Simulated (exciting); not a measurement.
## GaP: 7 runs along one coordinate

System: GaP (F-43m, 2 atoms in the cell).
Method: Kohn-Sham DFT of a periodic cell, PBE, all-electron LAPW+lo, shipped species files, no spin polarisation (exciting sodium).

The 7 runs differ only in the geometry, by an even scaling of the cell at fixed fractional positions. The structure derives from an entry of the Crystallography Open Database.

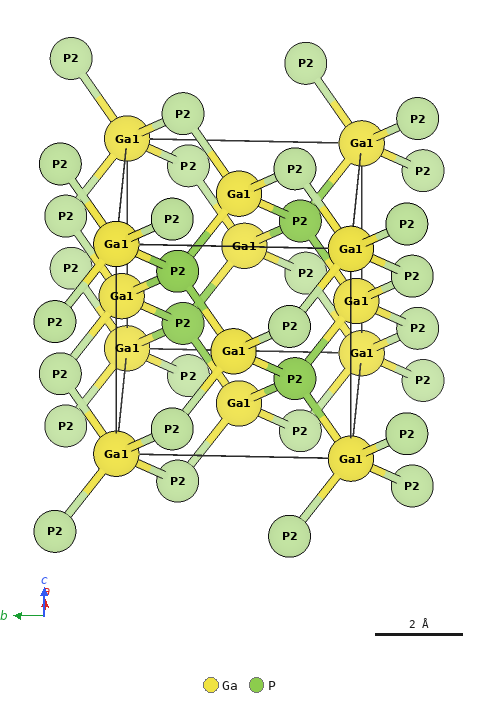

Figure 1. The structure of run 4 (ball-and-stick view of the cell 4 times as large as that of the calculation, set on its symmetry axes, seen at an oblique angle; neighbours outside the cell are drawn fainter; atoms are numbered from 1 in the order of the input).

### Input of run 4
```
<input>
  <title>GaP</title>
  <structure speciespath="./" tshift="false">
    <crystal scale="1">
      <basevect>0.000000000000 5.149976121136 5.149976121136</basevect>
      <basevect>5.149976121136 0.000000000000 5.149976121136</basevect>
      <basevect>5.149976121136 5.149976121136 0.000000000000</basevect>
    </crystal>
    <species speciesfile="Ga.xml" rmt="2">
      <atom coord="0.000000000000 0.000000000000 0.000000000000"/>
    </species>
    <species speciesfile="P.xml" rmt="2">
      <atom coord="0.750000000000 0.750000000000 0.750000000000"/>
    </species>
  </structure>
  <groundstate do="fromscratch" ngridk="8 8 8" rgkmax="9" gmaxvr="14" lmaxapw="10" lmaxmat="10" lmaxvr="8" xctype="GGA_PBE" stype="Fermi Dirac" swidth="0.00183747" nempty="10" ValenceRelativity="iora*" epsengy="1e-05" epspot="1e-05" maxscl="60" tforce="true" outputlevel="normal"/>
</input>
```

Command:
```bash
OMP_NUM_THREADS=1 exciting_smp
```

Lattice vectors (Å) and fractional positions of run 4:
```
   0.000000    2.725250    2.725250
   2.725250    0.000000    2.725250
   2.725250    2.725250    0.000000
Ga  0.000000  0.000000  0.000000
P   0.750000  0.750000  0.750000
```

Run 6 has the same physical settings and fractional positions; its lattice vectors (Å) are:
```
   0.000000    2.761113    2.761113
   2.761113    0.000000    2.761113
   2.761113    2.761113    0.000000
```

### Results, with one run withheld

```tsv
run	volume per atom (Å³)	free energy per atom, from the lowest run given (meV)	gap on the mesh (eV)
1	19.026	44.82	1.52
2	19.431	25.88	1.57
3	19.836	12.38	1.61
4	20.240	4.04	1.65
5	20.645	0.00	1.61
6	21.050	?	?
7	21.455	3.41	1.34
```

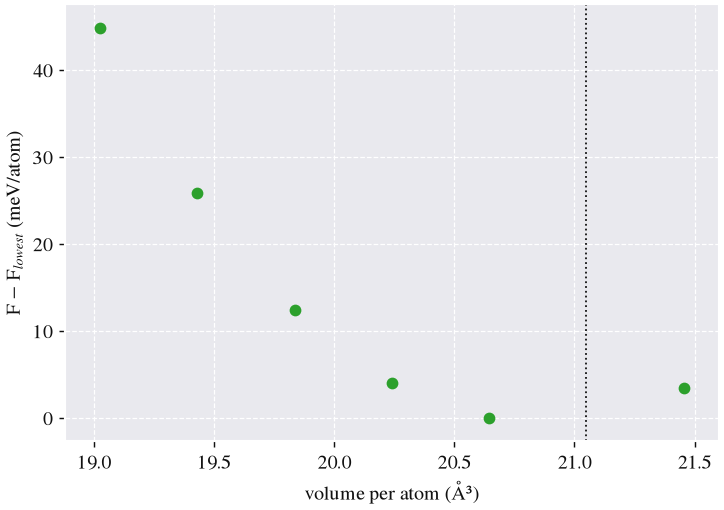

Figure 2. Free energy per atom of the runs given; the dotted line marks run 6.

Estimate the energy of run 6 from the others.

A cubic polynomial in V^(−2/3) (the Birch–Murnaghan form), fitted to the 6 runs given, misses them by at most 0.05 meV per atom. With x = V^(−2/3) − 0.13536 Å⁻², it reads F = 6.7911 + 4359.2 x + 6.5927e+05 x² + 2.149e+06 x³ (meV per atom). At run 6 it gives −0.06 meV per atom, and the run itself gives −0.07. The fit has its minimum at 20.852 Å³ per atom, where V d²F/dV² gives 75.9 GPa: the bulk modulus at this level, since symmetry fixes the shape and the positions. The gap on the mesh lies between 1.34 eV (run 7) and 1.65 eV (run 4); run 6 has 1.50 eV. These are gaps of this functional on this mesh, which can miss the band edges; they aren't the measured gap.

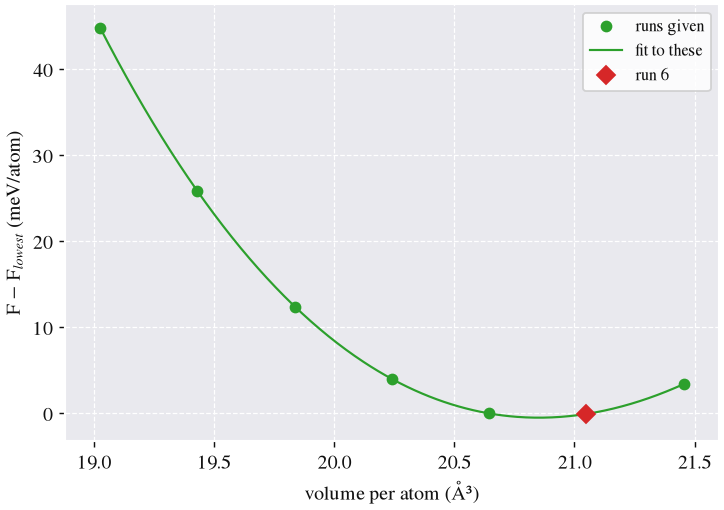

Figure 3. The fit and the withheld run.

### Some lines of the output (run 6)
```
[...]
 Fermi energy                               :         0.19734597
 Estimated fundamental gap                  :         0.05502438
 Absolute change in total energy   (target) :  0.850782E-03  ( 0.100000E-04)
 Total energy                               :     -2286.25428295
 Fermi energy                               :         0.19734580
 Estimated fundamental gap                  :         0.05502421
 Absolute change in total energy   (target) :  0.339552E-04  ( 0.100000E-04)
 Total energy                               :     -2286.25427652
 Fermi energy                               :         0.19734581
 Estimated fundamental gap                  :         0.05502423
 Absolute change in total energy   (target) :  0.643007E-05  ( 0.100000E-04)
 Total energy                               :     -2286.25427755
 Absolute change in total energy   (target) :  0.102996E-05  ( 0.100000E-04)
 Total energy                               :     -2286.25427685
```

Wall times with 2 atoms in the input: PBE equation of state (6 runs), 2 to 2.6 min each; PBE single point, 2.3 min. They ran on one thread of Arm Neoverse V1. The times give a sense of scale, and aren't a controlled comparison. The hosts were shared with other jobs, which can slow a run.
